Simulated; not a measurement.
# A point defect in ZnSe2: what the electrons do

Supercell: a = 11.04 Å, b = 11.04 Å, c = 11.04 Å, α = 109.47°, β = 109.47°, γ = 109.47°.

Theory: DFT PBE, scalar-relativistic, plane waves, PAW.

Core electrons are frozen (PAW), so the maps are meaningful between the atoms, not at the nuclei.

### 1. The defect

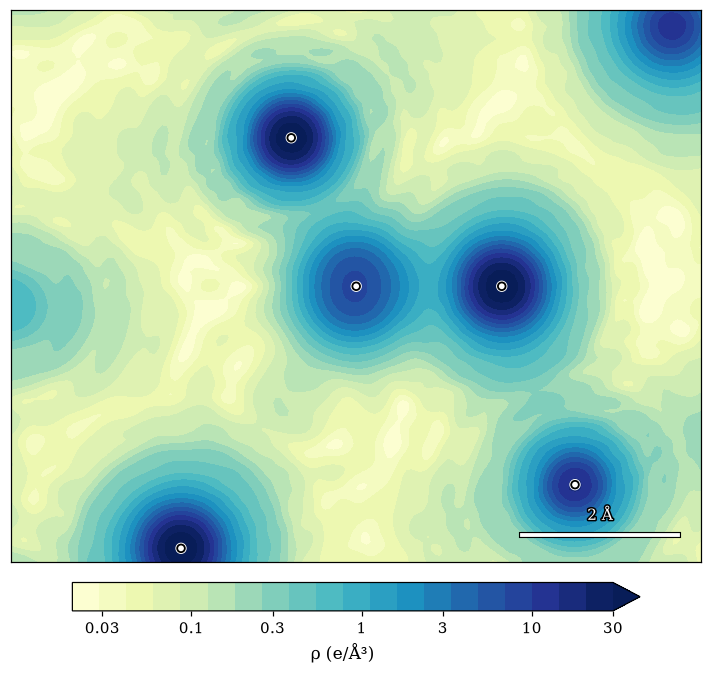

A point defect in ZnSe2, in a 48-site supercell (relaxed): valence pseudo-density, on a plane through the defect site (centre) and two of its neighbours; periodic copies of the defect may show near the edges. Circles mark nuclei.

Host space group Pa-3; k mesh 1×1×1 (Γ alone, too coarse to place levels well against the band edges), Gaussian smearing of 0.05 eV; spin-polarised. The host cell comes from a database of computed structures, not from a measurement. The defect started at one place with small seeded moments; other sites and spin states weren't tried.

Question: Which defect is it: interstitial Li, O on a selenium site or a selenium vacancy?

Answer: O on a selenium site: the site holds an atom whose density differs from that of its host twins. Counted by group, the number of valence electrons is unchanged (the map also holds the semicore shells that the PAW files keep).

### 2. States near the Fermi level

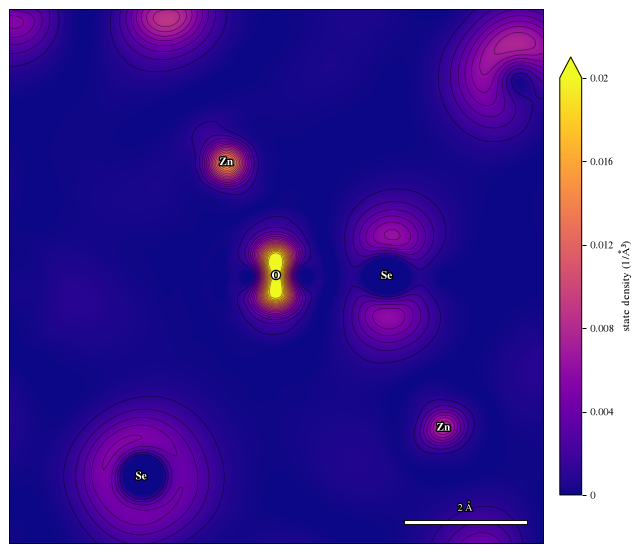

*O on a selenium site in ZnSe2 (48-site supercell, relaxed). Density of the Kohn–Sham states between −0.55 and −0.49 eV from the Fermi level (set midway between the highest filled and lowest empty level), scaled to one electron: a map on a plane through the defect site (centre) and two of its neighbours; periodic copies of the defect may show near the edges.*

Question: Is this a localised defect state, and where does it sit?

Answer: The summed density of these states is spread over much of the cell: under 10 % lies on the four atoms within 2.2 Å of the site, out of 48. Shares are sums over atomic cells sized by the Bader volumes. Projected on a minimal set of atomic orbitals, a measure other than the cells, its character is Se 4p (95 %). The window holds 4 spin-orbitals, filled. The perfect supercell's gap on this k mesh is 1.1 eV (semilocal functionals narrow gaps, and a coarse mesh can miss the band edges).

### 3. Changing the charge

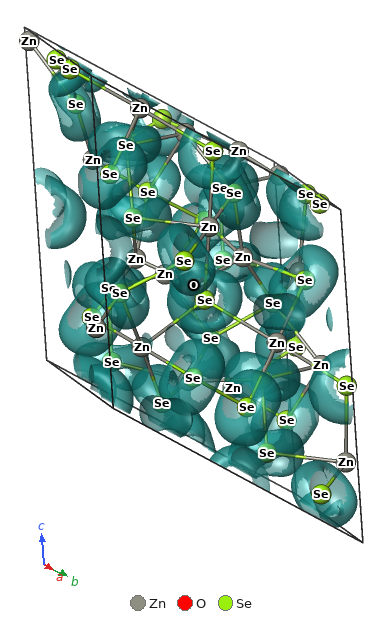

*O on a selenium site in ZnSe2 (48-site supercell, charge +1 at the neutral defect's positions). Change of density from the neutral defect, for each electron removed, positive where density is lost: teal surfaces at +0.002, none at −0.002 1/Å³, in the supercell (defect at the centre) seen slightly off an axis (the regions close to the nuclei are left out). Cores are masked to 0.8 Å (Zn), 0.6 Å (O) and 0.8 Å (Se).*

Host space group Pa-3; k mesh 1×1×1 (Γ alone, too coarse to place levels well against the band edges), Gaussian smearing of 0.05 eV; spin-polarised; the charge is compensated by a uniform background, with no correction for the cell's size. The O atom has relaxed 0.5 Å away from where it was put; distances are from its end position. The host cell comes from a database of computed structures, not from a measurement. The defect started at one place with small seeded moments; other sites and spin states weren't tried.

Question: Where does the charge come from or go?

Answer: The map is the change of the whole density, so it holds the host's screening as well as the carrier: under 10 % of it stands above the even share that like atoms far from the site hold, and under 10 % lies on the four atoms within 2.2 Å of the site, out of 48. Shares are sums over atomic cells sized by the Bader volumes. Neither charge state keeps a moment in this calculation; in the one with an odd electron count both spins share partly filled bands, which isn't shown to be the ground state. The charged cell has no gap at its Fermi level and the moment changes by less than the charge: the charge is exchanged largely with partly filled bands or levels, so in this small cell it isn't a clean charge state of the defect, whatever the isolated defect does.

Run times: 2.3 min (neutral defect), 13 s (perfect supercell), 41 s (state densities) and 2.3 min (charged defect), on 8 threads of Arm Neoverse N1 (shared host).
